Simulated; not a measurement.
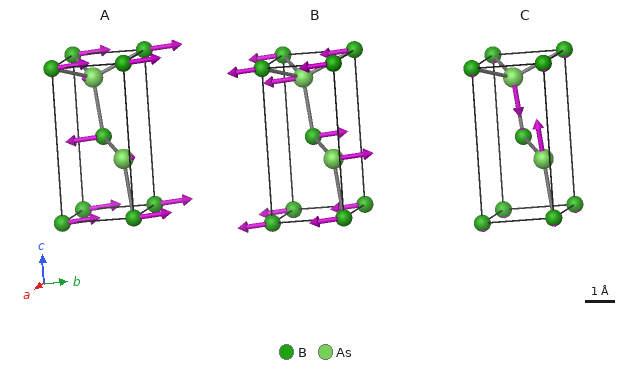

Three modes of a crystal of BAs at the zone centre of a doubled cell, in no order (one member of each degenerate set). Displacements are drawn as purple arrows; their common scale and sign are arbitrary. A ball-and-stick model of the cell of the calculation, seen slightly off an axis.

All numbers below come from DFT PBE, scalar-relativistic, plane waves, PAW. Set-up: plane-wave cutoff 420 eV; k-point mesh 12 × 12 × 10; occupations gaussian; smearing width 0.05 eV; no spin polarisation.

Frequencies are those without the non-analytic (LO–TO) term.

Question: Rank the modes by frequency, softest first.

Answer: B (139 cm⁻¹), C (303 cm⁻¹), A (650 cm⁻¹). B, doubly degenerate: All motion is along [1 −2 0] of the drawn cell; atoms of one kind move against one another, with no net shift of any sublattice; it mainly bends the As–B bonds; the kinetic energy is shared as As 90 %, B 10 %. C, non-degenerate: All motion is along [1 1 −3] of the drawn cell; atoms of one kind move against one another, with no net shift of any sublattice; it stretches short As–B bonds (2.08 Å). A, doubly degenerate: All motion is along [1 −2 0] of the drawn cell; atoms of one kind move against one another, with no net shift of any sublattice; it stretches short As–B bonds (2.08 Å); the kinetic energy is shared as B 90 %, As 10 %.

Run time: a run of the PBE phonon calculation behind this took 1.8 min of wall time on 2 threads of Intel Xeon 6975P-C (Granite Rapids), with a peak memory of 1.2 GiB. Launch command: `dft run input.yaml --threads 2 --pin off --max-ram 5120MiB --backend cpu --events-out ev --progress --plain --runs-dir out`. The host was shared with other jobs. The program was a development build.
